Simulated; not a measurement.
## Two runs on C

System: C (P6₃/mmc, 4 atoms in the cell).
Method of the first run: DFT PBEsol, scalar-relativistic, plane waves, PAW, no spin polarisation.

The structure derives from a Materials Project entry. Text and figures count atoms from 1; the logs count them from 0 in places.

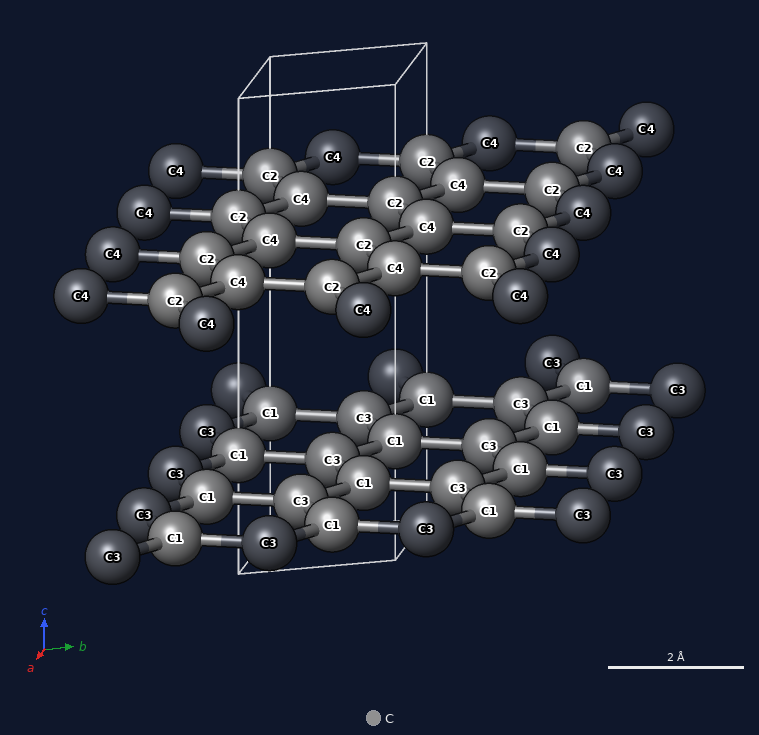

Figure 1. The structure as given in the input (ball-and-stick view of the cell of the calculation, repeated 3 × 2 × 1, seen slightly off an axis; neighbours outside the cell are drawn fainter; atoms are numbered from 1 in the order of the input). Near neighbours in the crystal (not all of them lie inside the picture): C has 3 C at 1.42 Å.

## Input, the first run
```yaml
crystal:
  lattice:
    - [2.4588991103, 0.0, 0.0]
    - [-1.2294495551, 2.1294690949, 0.0]
    - [0.0, 0.0, 7.2934092871]
  atoms:
    - { symbol: C, position: [0.0, 0.0, 0.25] }
    - { symbol: C, position: [0.0, 0.0, 0.75] }
    - { symbol: C, position: [0.3333333333, 0.6666666667, 0.25] }
    - { symbol: C, position: [0.6666666667, 0.3333333333, 0.75] }
basis:
  ecutwfc: 420
kpoints:
  mp_grid: { grid: [24, 24, 8] }
hamiltonian:
  xc: pbesol
scf:
  occupations: { method: gaussian, width: 0.1 }
output:
  forces: true
  stress: true
  eigenvalues: true
```

Launched with:
```bash
dft run input.yaml --threads 1 --pin off --max-ram 2560MiB --backend cpu --events-out ev --progress --plain --runs-dir out
```

Hardware: 1 thread of Intel Xeon (Sapphire Rapids), 64 GiB of memory available, shared host.

## Output, shortened to warnings, some set-up lines, iterations and results (the first run)
```
Basis set: ecut = 420 eV, 727 PW (Γ), exchange–correlation on 36×36×100 points (8 copies of the dense FFT grid, shifted against one another)
Symmetry: 24 space group operations
k-points: 305 of 4608
Initial density: superposition of atomic densities (neutral atoms: chi_scale 0, normalization atom), corrected by the library's trained network
[...]
SCF iter   1: F=—  HF=-986.763722 eV  |F-HF|=—  |Δ(HF+E_count)|=         —  Δρ=3.56e-3  dr2=2.45e-3  ethr=1.77e-3  ⟨swp⟩=5.5  Hψ=20251  notcnv=0
SCF iter   2: F=—  HF=-986.763934 eV  |F-HF|=—  |Δ(HF+E_count)|=   2.12e-4  Δρ=2.04e-3  dr2=9.38e-4  ethr=1.53e-5  ⟨swp⟩=1.7  Hψ=7196  notcnv=0
SCF iter   3: F=—  HF=-986.763971 eV  |F-HF|=—  |Δ(HF+E_count)|=   3.61e-5  Δρ=4.02e-4  dr2=4.98e-5  ethr=5.86e-6  ⟨swp⟩=2.4  Hψ=6233  notcnv=0
SCF iter   4: F=—  HF=-986.763943 eV  |F-HF|=—  |Δ(HF+E_count)|=   2.72e-5  Δρ=1.70e-4  dr2=7.58e-6  ethr=3.11e-7  ⟨swp⟩=2.0  Hψ=5899  notcnv=0
SCF iter   5: F=—  HF=-986.763943 eV  |F-HF|=—  |Δ(HF+E_count)|=   5.15e-8  Δρ=4.13e-5  dr2=3.64e-7  ethr=4.74e-8  ⟨swp⟩=2.6  Hψ=6090  notcnv=0
SCF iter   6: F=-986.763943 eV  HF=-986.763943 eV  |F-HF|=1.89e-9  |Δ(HF+E_count)|=   2.12e-7  Δρ=7.00e-6  dr2=1.17e-8  ethr=6.25e-10  ⟨swp⟩=5.6  Hψ=17165  notcnv=0
SCF 1 converged in 6 iterations: F = -986.763943 eV  dr2 = 1.17e-8
SCF converged after 6 iterations
Free energy (F): -986.763943 eV
Harris-Foulkes:  -986.763943 eV  (|F-HF|=1.89e-9)
Internal energy: -986.763495 eV  (E = F + TS)
E sigma→0 (E₀):  -986.763719 eV
Entropy (-TS):   -0.000449 eV (-0.112 meV/atom)
Fermi energy:    6.068675 eV
--- Per-component energies (eV) ---
  E_band       = -49.236346
  E_kinetic    = 363.229270
  E_local      = -704.252408  (includes V_loc(G=0)·N_el)
  E_nonlocal   = 109.672115
  E_hartree    = 223.231640
  E_xc         = -190.330533
  E_vxc        = -236.541553  (∫ρ·V_xc dr)
  E_paw        = -381.923143  (= ΣΔE_a)
  E_vpaw       = -27.805950  (= ΣTr[D̂ρ^β])
  E_aug_tail   = 0.000033  (compensation charges beyond the density's cutoff)
  E_ewald      = -406.474870
  E_core_change = 0.084402  (= ΣΔE_core)
  E_smearing   = -0.000449  (= −TS)
  E_closure    = -0.000000  (closes the sum)
  Σ components = -986.763943   (vs F -986.763943, Δ=0.00e0)
--- Forces (eV/Å), atoms counted from 1 ---
  atom   1  C     -0.00000000    -0.00000000     0.00000000
  atom   2  C      0.00000000     0.00000000     0.00000000
  atom   3  C      0.00000000     0.00000000     0.00000000
  atom   4  C     -0.00000000    -0.00000000     0.00000000
  max |Σ_I F_I| component: 2.22e-16 eV/Å
--- Stress (GPa, compression-positive) ---
       -0.012859      -0.000000       0.000000
       -0.000000      -0.012859       0.000000
        0.000000       0.000000      -0.008495
  P = ⅓ Tr σ = -0.0114 GPa (-0.114 kbar)
```

For the second run the input was changed thus:
```diff
-    - [2.4588991103, 0.0, 0.0]
-    - [-1.2294495551, 2.1294690949, 0.0]
-    - [0.0, 0.0, 7.2934092871]
+    - [2.4220156236, 0.0, 0.0]
+    - [-1.2110078118, 2.0975270584, 0.0]
+    - [0.0, 0.0, 7.2779769711]
-basis:
-  ecutwfc: 420
+accuracy: high
```

How does the second run compare with the first run?

With the same functional and potentials, the second run lies 16.2 meV per atom higher (other lines of the input change too). The pressure goes from −0.01 to 12.50 GPa. The volume per atom goes from 9.55 to 9.24 Å³. The SCF takes 8 iterations against 6. The plane waves at Γ go from 727 to 679.

## Output, shortened to warnings, some set-up lines, iterations and results (the second run)
```
Basis set: ecut = 420 eV, 679 PW (Γ), exchange–correlation on 40×40×120 points (8 copies of the dense FFT grid, shifted against one another)
Symmetry: 24 space group operations
k-points: 305 of 4608
Initial density: superposition of atomic densities (neutral atoms: chi_scale 0, normalization atom), corrected by the library's trained network
[...]
SCF iter   1: F=—  HF=-986.698836 eV  |F-HF|=—  |Δ(HF+E_count)|=         —  Δρ=3.35e-3  dr2=2.26e-3  ethr=1.77e-3  ⟨swp⟩=5.6  Hψ=20323  notcnv=0
SCF iter   2: F=—  HF=-986.699191 eV  |F-HF|=—  |Δ(HF+E_count)|=   3.55e-4  Δρ=1.90e-3  dr2=8.41e-4  ethr=1.41e-5  ⟨swp⟩=2.0  Hψ=7650  notcnv=0
SCF iter   3: F=—  HF=-986.699317 eV  |F-HF|=—  |Δ(HF+E_count)|=   1.25e-4  Δρ=2.25e-4  dr2=1.33e-5  ethr=5.25e-6  ⟨swp⟩=2.4  Hψ=6197  notcnv=0
SCF iter   4: F=—  HF=-986.699322 eV  |F-HF|=—  |Δ(HF+E_count)|=   5.27e-6  Δρ=1.34e-4  dr2=4.98e-6  ethr=8.32e-8  ⟨swp⟩=2.0  Hψ=6079  notcnv=0
SCF iter   5: F=—  HF=-986.699322 eV  |F-HF|=—  |Δ(HF+E_count)|=   4.01e-7  Δρ=2.38e-5  dr2=1.19e-7  ethr=3.11e-8  ⟨swp⟩=2.2  Hψ=5709  notcnv=0
SCF iter   6: F=-986.699322 eV  HF=-986.699322 eV  |F-HF|=1.00e-8  |Δ(HF+E_count)|=   1.56e-7  Δρ=6.94e-6  dr2=1.00e-8  ethr=6.25e-10  ⟨swp⟩=5.3  Hψ=16596  notcnv=0
SCF iter   7: F=—  HF=-986.699322 eV  |F-HF|=—  |Δ(HF+E_count)|=   1.19e-8  Δρ=1.67e-6  dr2=3.98e-10  ethr=6.27e-11  ⟨swp⟩=2.1  Hψ=5683  notcnv=0
SCF iter   8: F=-986.699322 eV  HF=-986.699322 eV  |F-HF|=6.82e-13  |Δ(HF+E_count)|=  4.22e-10  Δρ=1.95e-7  dr2=9.21e-12  ethr=1.00e-12  ⟨swp⟩=5.0  Hψ=13938  notcnv=0
SCF 1 converged in 8 iterations: F = -986.699322 eV  dr2 = 9.21e-12
SCF converged after 8 iterations
Free energy (F): -986.699322 eV
Harris-Foulkes:  -986.699322 eV  (|F-HF|=6.82e-13)
Internal energy: -986.698873 eV  (E = F + TS)
E sigma→0 (E₀):  -986.699097 eV
Entropy (-TS):   -0.000449 eV (-0.112 meV/atom)
Fermi energy:    6.419057 eV
--- Per-component energies (eV) ---
  E_band       = -46.393445
  E_kinetic    = 368.746439
  E_local      = -717.916374  (includes V_loc(G=0)·N_el)
  E_nonlocal   = 111.110545
  E_hartree    = 229.299599
  E_xc         = -191.798638
  E_vxc        = -238.438293  (∫ρ·V_xc dr)
  E_paw        = -382.487069  (= ΣΔE_a)
  E_vpaw       = -28.494949  (= ΣTr[D̂ρ^β])
  E_aug_tail   = 0.000038  (compensation charges beyond the density's cutoff)
  E_ewald      = -403.737816
  E_core_change = 0.084402  (= ΣΔE_core)
  E_smearing   = -0.000449  (= −TS)
  E_closure    = 0.000000  (closes the sum)
  Σ components = -986.699322   (vs F -986.699322, Δ=0.00e0)
--- Forces (eV/Å), atoms counted from 1 ---
  atom   1  C      0.00000000    -0.00000000     0.00000000
  atom   2  C      0.00000000     0.00000000     0.00000000
  atom   3  C      0.00000000     0.00000000     0.00000000
  atom   4  C      0.00000000    -0.00000000     0.00000000
  max |Σ_I F_I| component: 2.96e-16 eV/Å
--- Stress (GPa, compression-positive) ---
       18.756762       0.000000       0.000000
        0.000000      18.756762       0.000000
        0.000000       0.000000      -0.014261
  P = ⅓ Tr σ = 12.4998 GPa (124.998 kbar)
```

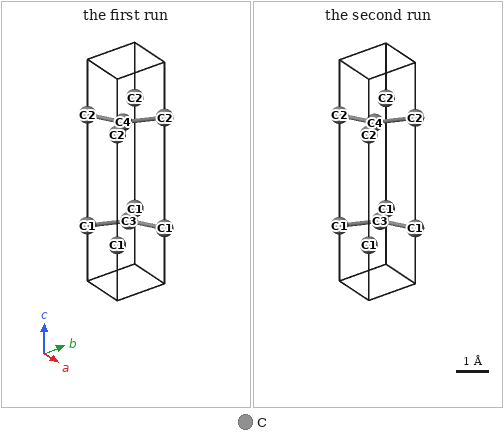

Figure 2. The two input geometries at one scale (ball-and-stick view of the cell of the calculation, seen slightly off an axis). The atoms keep their places relative to the cell (all moves are under 0.005 Å). The volume changes by −3.2 %, with a = b 2.459 → 2.422 Å (−1.5 %), c 7.293 → 7.278 Å (−0.2 %). Among the contacts that change: C1–C3 1.420 → 1.398 Å.

## The two runs side by side

```csv
quantity,the first run,the second run
outcome,converged,converged
free energy per atom (eV),−246.6910,−246.6748
gap on the mesh (eV),0.00,0.00
pressure (GPa),−0.01,12.50
volume per atom (Å³),9.55,9.24
largest force (eV/Å),0.000,0.000
SCF iterations,6,8
irreducible k-points,305,305
plane waves at Γ,727,679
wall time (shared host),4.7 s,5.5 s
```
